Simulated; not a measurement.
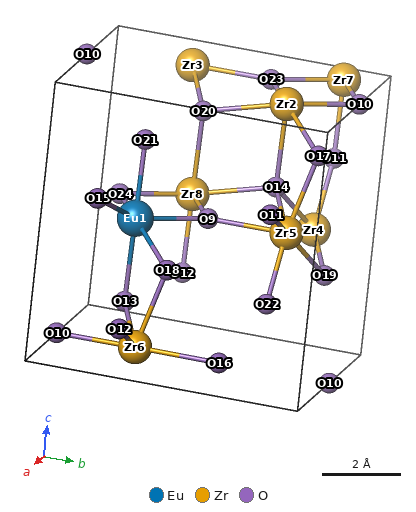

This is the input geometry for a relaxation of a defect cell of composition EuZr7O16. The picture is a ball-and-stick view of the cell of the calculation (origin shifted), seen slightly off an axis.

The calculation used DFT PBE+U, scalar-relativistic, plane waves, PAW.

(plane-wave cutoff 420 eV; k-point mesh 2 × 2 × 2; occupations gaussian; smearing width 0.02 eV; mesh shifted by (0.5, 0.5, 0.5); U Eu 6.0 eV; collinear spin; atoms relaxed in a fixed cell; force threshold 0.03 eV/Å; at most 40 steps)

```xyz
24
Lattice="-4.2974 0.0000 -5.2918 5.1896 5.2421 -0.0120 5.1896 -5.2421 -0.0120" Properties=species:S:1:pos:R:3 pbc="T T T"
Eu    3.9458   -0.2296   -1.1226
Zr    9.1354   -0.2296   -1.1346
Zr    4.3919   -2.3915   -3.7745
Zr    4.3919    2.8506   -3.7745
Zr    1.6898   -2.8506   -1.5412
Zr    1.6898    2.3915   -1.5412
Zr   -3.0537    0.2296   -4.1811
Zr    2.1359    0.2296   -4.1931
O     5.6606    0.9103   -0.8083
O     0.4711    0.9103   -0.7963
O     0.9171   -3.5313   -3.4482
O     0.9171    1.7108   -3.4482
O    -1.4701    1.3459   -5.1686
O     3.7195    1.3459   -5.1805
O     2.8083   -1.2751   -2.7871
O     2.8083    3.9670   -2.7871
O     3.2734   -3.9670   -2.5287
O     3.2734    1.2751   -2.5287
O     2.3622   -1.3459   -0.1352
O     7.5518   -1.3459   -0.1472
O     5.1646   -1.7108   -1.8675
O     5.1646    3.5313   -1.8675
O     5.6106   -0.9103   -4.5194
O     0.4211   -0.9103   -4.5074
```

> What does the optimiser find from here?

The atom that moves furthest is O9 (0.18 Å along [−1 2 1]). By element the largest moves are O 0.18 Å, Zr 0.08 Å, Eu 0.08 Å. The cell doesn't change. Among the contacts that change: Eu1–O19 2.175 → 2.341 Å, Eu1–O21 2.058 → 2.220 Å, Eu1–O24 2.167 → 2.325 Å, Eu1–O9 2.083 → 2.217 Å. Among the angles between lasting bonds that change: Zr4–O24–Zr8 145.8° → 153.0°, Zr2–O14–Zr4 132.6° → 139.7°, Zr5–O9–Zr8 109.5° → 115.0°. After 4 accepted moves (5 points after the start) the energy has fallen by 1.191 eV per cell of the calculation. Largest force component: 2.6 eV/Å at the start, 0.028 eV/Å at the end. 1 step only repeated the SCF at the same geometry.

After the run, drawn alike:

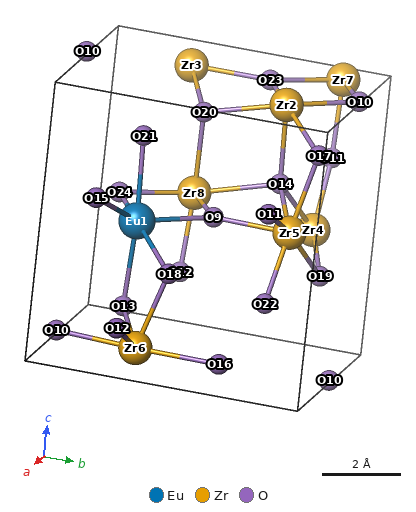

Limits of the set-up: the k-point mesh may be coarse for a cell with partly filled bands; the periodic images lie only 6.8 Å apart, so the values are limited by the cell's size.

Time and hardware: the PBE+U relaxation behind this (24 atoms in its input) needed 82 s (wall time) on 8 threads of Arm Neoverse V2, with a peak memory of 1.6 GiB. Command: `dft run input.yaml --threads 8 --pin off --max-ram 16384MiB --backend cpu --events-out ev --progress --plain --runs-dir out`. The host was shared, so the time is rough. The program was a development build.
